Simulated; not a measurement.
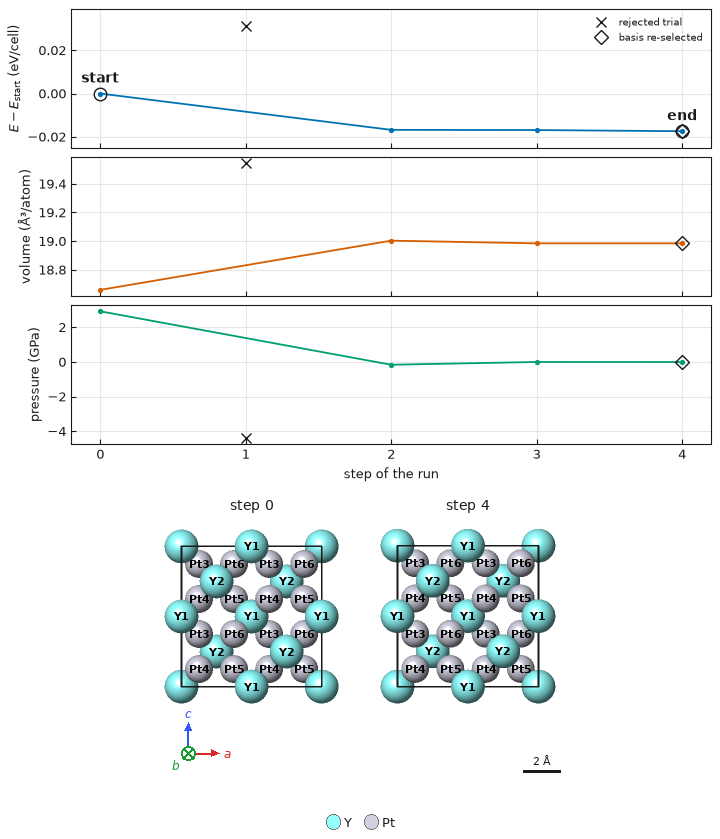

First and last geometry of a relaxation of solid YPt₂ (set up in Fd-3m), with the history of the run. The picture is a spheres-only view of the conventional cell (4 times the calculation's cell), seen along the b axis. Lengths and directions refer to the drawn axes.

Level of theory: DFT PBE, scalar-relativistic, plane waves, PAW. (plane-wave cutoff 420 eV; k-point mesh 8 × 8 × 8; occupations gaussian; smearing width 0.1 eV; no spin polarisation; cell and atoms relaxed; force threshold 0.01 eV/Å; at most 80 steps)

Question: Read the history and describe the run.

Answer: It converged. The energy falls by 17.4 meV per cell of the calculation in 2 accepted moves (4 points after the start). All forces vanish by symmetry, so only the cell relaxes. The pressure goes from 2.92 to −0.01 GPa. The line search rejected the trial step at point 1 of the run, counted from 0. At 1 point the geometry stayed and the basis and grid were re-selected for the new cell (energy shift of 0.5 meV per cell of the calculation at most each time). The atoms keep their places relative to the cell (all moves are under 0.005 Å). The drawn cell changes as follows: a = b = c 7.651 → 7.695 Å (+0.6 %); the volume changes by +1.7 %. Near-neighbour distances that change, for instance: Y1–Y2 3.313 → 3.332 Å, Y1–Pt3 3.172 → 3.190 Å, Pt3–Pt4 2.705 → 2.721 Å. The space group stays Fd-3m (No. 227). The run took 62 s on 1 thread of Intel(R) Xeon(R) Platinum 8175M CPU @ 2.50GHz (Skylake/Cascade Lake), with other jobs on the host, peak memory 0.54 GiB.

```csv
step,"E − E(0), meV/atom","pressure, GPa","volume, Å³/atom",note
0,0.00,2.92,18.660,
1,5.24,-4.39,19.544,rejected
2,-2.80,-0.16,19.003,
3,-2.81,0.00,18.985,
4,-2.90,-0.01,18.985,"same geometry, new basis"
```
